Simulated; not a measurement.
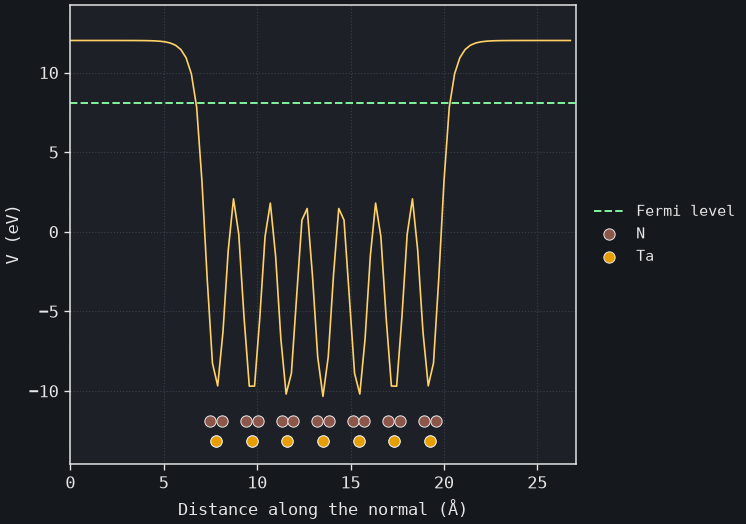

Plane-averaged electrostatic potential energy of an electron across the slab; circles at the bottom mark the heights of the atoms. System: a (102) slab cut from TaN (P6_3/mmc), unrelaxed, ended by N planes, 28 atoms in the cell. DFT PBEsol, scalar-relativistic, plane waves, PAW, no spin polarisation, 12×5×1 k mesh, 420 eV cutoff.

The work function is 3.95 eV, the same on both faces. The two vacuum levels agree, so the slab has no net dipole along its normal. The outermost atoms are 12.1 Å apart, which leaves 15.0 Å of vacuum in a cell 27.1 Å high.

The atoms aren't at rest in this cell (largest force 1.9 eV/Å), so the relaxed material can differ. Spin-orbit coupling is left out, which matters for Ta.

The PBEsol single point behind this (28 atoms in its input) took 97 s on 4 threads of Arm Neoverse V1, with a peak memory of 2.6 GiB. The host was shared, and the program was a development build.
